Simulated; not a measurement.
System: C, space group Fd-3m (No. 227).

Structure:
```
CELL_PARAMETERS angstrom
0.00000 -1.78574 -1.78574
-1.78574 0.00000 -1.78574
1.78574 1.78574 -3.57148
ATOMIC_POSITIONS crystal
C 0.75000 0.75000 0.75000
C 0.25000 0.25000 0.25000
C 0.37500 0.37500 0.87500
C 0.87500 0.87500 0.37500
```

Displacement pattern for amplitude 1 (x, y, z for each atom, in the order of the cell):
```json
{"atom": "C1", "x": "-0.58", "y": "-0.58", "z": "0.58"}
{"atom": "C2", "x": "0.58", "y": "0.58", "z": "-0.58"}
{"atom": "C3", "x": "0.58", "y": "0.58", "z": "-0.58"}
{"atom": "C4", "x": "-0.58", "y": "-0.58", "z": "0.58"}
```

Method: a normal mode of the cell frozen into a crystal at growing amplitude, by plane-wave density functional theory with PAW datasets, free energies less that of the undisturbed cell; scalar-relativistic. Level: PBE, no spin polarisation.

```json
{"setting": "wave cutoff", "value": "420 eV"}
{"setting": "k mesh", "value": "12×12×10"}
{"setting": "occupations", "value": "Gaussian"}
{"setting": "smearing width", "value": "0.05 eV"}
{"setting": "k shift", "value": "(0, 0, 0) (mesh steps)"}
{"setting": "start", "value": "relaxed"}
```

The points at mode amplitude −0.09, −0.03, 0.06 and 0.12 follow from computed ones by symmetry.

Describe the result: the energy change and force along the mode against mode amplitude. The mode amplitude takes the values −0.120, −0.090, −0.060, −0.030, 0.000, 0.015, 0.030, 0.045, 0.060, 0.075, 0.090, 0.105, 0.120 Å.

The energy rises on both sides of the starting structure, which is therefore a minimum along this path. The energy change is 1920.5 meV/cell at mode amplitude −0.120 Å and 1920.5 meV/cell at 0.120 Å; the lowest computed point is at mode amplitude 0.000 Å (0.0 meV/cell). The force along the mode falls from 31.1 eV/Å at mode amplitude −0.120 Å to −31.1 eV/Å at 0.120 Å, and changes sign near 0.000 Å. The harmonic force constant k (E = k x²/2 near the start) is 274 eV/Å².

```tsv
mode amplitude, largest move (Å)	energy change (meV/cell)	force along the mode (eV/Å)
-0.120	1920.5	31.1
-0.090	1093.5	23.9
-0.060	490.2	16.2
-0.030	123.2	8.2
0.000	0.0	0.0
0.015	30.8	-4.1
0.030	123.2	-8.2
0.045	276.6	-12.2
0.060	490.2	-16.2
0.075	763.0	-20.1
0.090	1093.5	-23.9
0.105	1480.0	-27.6
0.120	1920.5	-31.1
```

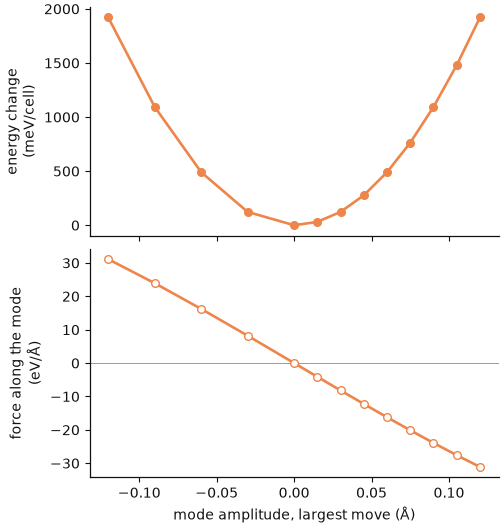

Time and hardware: 9 of the runs behind this (PBE single point; inputs of 4 atoms) took 6 to 9.4 s of wall time each (median 6.4 s), on 2 threads of Intel Xeon at 2.5 GHz (Skylake/Cascade Lake). Launch command: `dft run input.yaml --threads 2 --pin off --max-ram 5120MiB --backend cpu --events-out ev --progress --plain --runs-dir out`. The hosts were shared, and the program was a development build.
